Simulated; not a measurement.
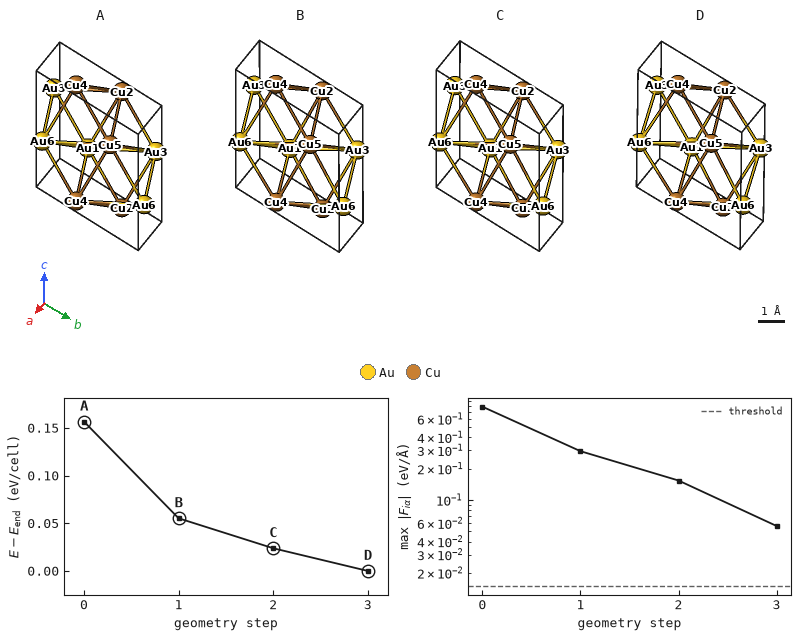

Frames of a relaxation of a crystal of CuAu (set up in Amm2), marked on the history of the run. The picture is a ball-and-stick view of the cell of the calculation, seen slightly off an axis.

Case: 3 of 6 Cu sites taken by Au, cell and atoms relaxed.

Method: DFT r2SCAN, scalar-relativistic, plane waves, PAW. Settings: plane-wave cutoff 500 eV; k-point mesh 8 × 12 × 12; occupations gaussian; smearing width 0.1 eV; no spin polarisation; cell and atoms relaxed; force threshold 0.015 eV/Å; at most 60 steps.

> What happens along the run?

The run was cut off at its time limit before it had confirmed the relaxation, so the last structure need not be the relaxed one. Au6 moves most relative to the cell: 0.16 Å along [0 −1 −1]. By element the largest moves are Au 0.16 Å, Cu 0.04 Å. Cell: a 4.494 → 4.474 Å (−0.4 %), b = c 4.696 → 4.737 Å (+0.9 %), α 120.0° → 118.4°. Volume +2.9 %. Among the contacts that change: Au1–Cu2 2.711 → 2.891 Å, Cu4–Au6 2.711 → 2.874 Å, Au1–Au6 2.739 → 2.847 Å, Cu4–Cu5 2.711 → 2.801 Å. The space group stays Amm2 (No. 38). After 3 geometry steps the energy has fallen by 0.157 eV per cell of the calculation. Largest force component: 0.79 eV/Å at the start, 0.056 eV/Å at the end. Pressure: 5.31 GPa at the start and −0.20 GPa at the end. Cost: 12 min on 1 thread of Intel(R) Xeon(R) 6975P-C (Granite Rapids), on a shared host, peak memory 1.4 GiB. From step 0 to 1: Au6 moves most (0.08 Å), volume +4.6 %, energy −0.101 eV per cell of the calculation. From step 1 to 2: Au atoms move most (0.02 Å), volume −1.1 %, energy −31.4 meV per cell of the calculation. From step 2 to 3: Au6 moves most (0.06 Å), volume −0.5 %, energy −23.8 meV per cell of the calculation.

```csv
step,"E − E(0), meV/atom","largest force component, eV/Å","pressure, GPa","volume, Å³/atom"
0,0.00,0.7882,5.31,14.307
1,-16.90,0.2948,-2.30,14.961
2,-22.13,0.1541,-0.82,14.793
3,-26.10,0.0564,-0.20,14.717
```
